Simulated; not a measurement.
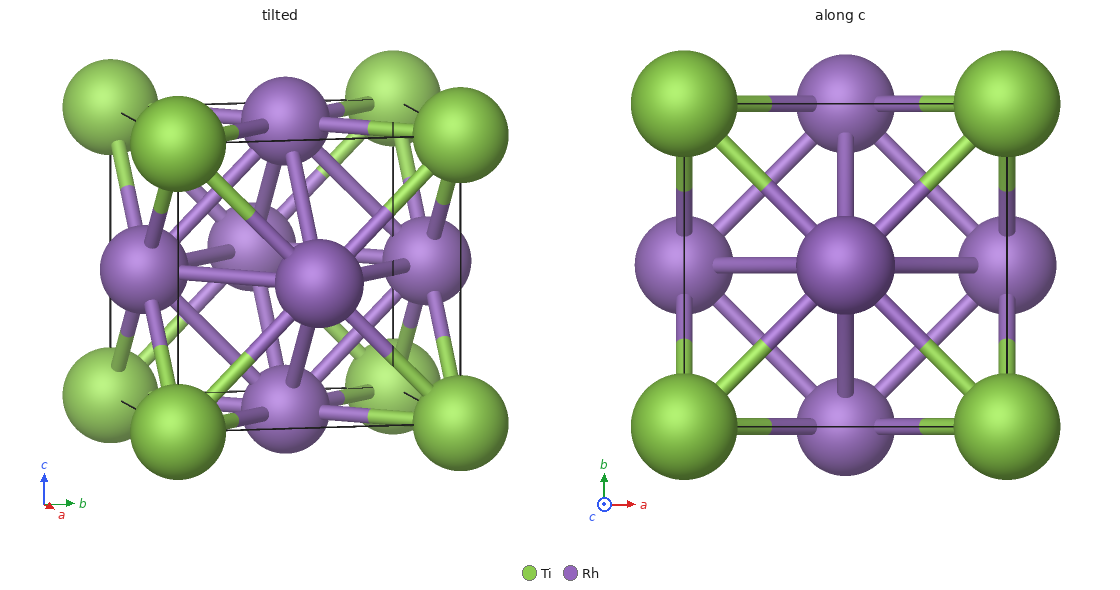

We look at a ball-and-stick model of the crystal slightly off an axis and along the c axis. The lines enclose the conventional unit cell; boundary atoms appear with their images.

TiRh$_{3}$, Cu₃Au (L1₂) type, space group Pm-3m (No. 221), a = 3.848 Å, b = 3.848 Å, c = 3.848 Å, α = 90.00°, β = 90.00°, γ = 90.00°. It goes back to a structure as deposited in the Crystallography Open Database. Earlier steps of the study may have refined or changed the cell and positions. The program was used for an electronic-structure calculation on it.

This one geometry was computed with an electronic-structure code (DFT, plane waves, PAW) at four levels of theory: PBE with spin-orbit coupling, PBE, LDA and r2SCAN.

### Which level gives the highest pressure at this volume, and what does that say about its equilibrium volume?

Highest: PBE with spin-orbit coupling (0.1 GPa) and PBE (0.0 GPa), which points to the largest equilibrium volume. Lowest, with the smallest volume: LDA (-14.8 GPa). Levels within 0.5 GPa of each other can't be told apart.

### How does the band gap change with the level of theory?

All levels give a metal.

### Collect the results in a table.

| level | cutoff (eV) | k-mesh of the run's cell | gap (eV) | pressure (GPa) |
| --- | --- | --- | --- | --- |
| PBE with spin-orbit coupling | 420 | 12×12×12 | metal | 0.1 |
| PBE | 420 | 12×12×12 | metal | 0.0 |
| LDA | 420 | 12×12×12 | metal | -14.8 |
| r2SCAN | 500 | 12×12×12 | metal | -5.2 |

Gaps are taken on the k-mesh or band path of each run.

Wall times with 4 atoms in the input: LDA single point, 26 s; PBE single point, 34 s; r2SCAN single point, 37 s; PBE single point with spin-orbit coupling, 72 s. They ran on one thread of Intel Xeon Platinum 8559C (Emerald Rapids), where recorded. The times give a sense of scale, and aren't a controlled comparison. Some hosts were shared with other jobs. The program was a development build.
